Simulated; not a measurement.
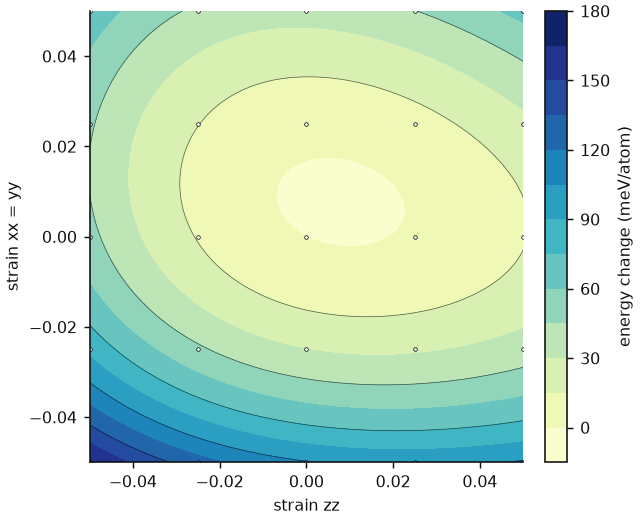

The plot gives the computed map of the energy change over strain zz and strain xx = yy.

Method: biaxial strain in the xy plane and strain along z of a crystal, fractional coordinates fixed, by plane-wave density functional theory with PAW datasets, free energies less that of the undisturbed cell, pressure positive in compression. Level: r2SCAN, no spin polarisation.

Question: For which of these solids was it computed?
A. PbS, Fm-3m (No. 225), 26.1 Å³/atom
B. HBr, Cmc2_1 (No. 36), 23.4 Å³/atom
C. LiPb, R-3m (No. 166), 22.2 Å³/atom

Answer: A, PbS: energy change from 0 meV/atom to 167 meV/atom. The others give: HBr, energy change from −16 meV/atom to 109 meV/atom; LiPb, energy change from 0.00 meV/atom to 67.93 meV/atom.

For HBr, limits of the calculation: reference crystal is not relaxed.

For LiPb, limits of the calculation: reference crystal is not relaxed.

For PbS, limits of the calculation: reference crystal is not relaxed.

Cost: 75 of the runs behind this (r2SCAN single point; inputs of 2 to 4 atoms) took 3.4 to 27 s of wall time each (median 12 s), on one thread of Arm Neoverse V1. The hosts were shared, and the program was a development build.
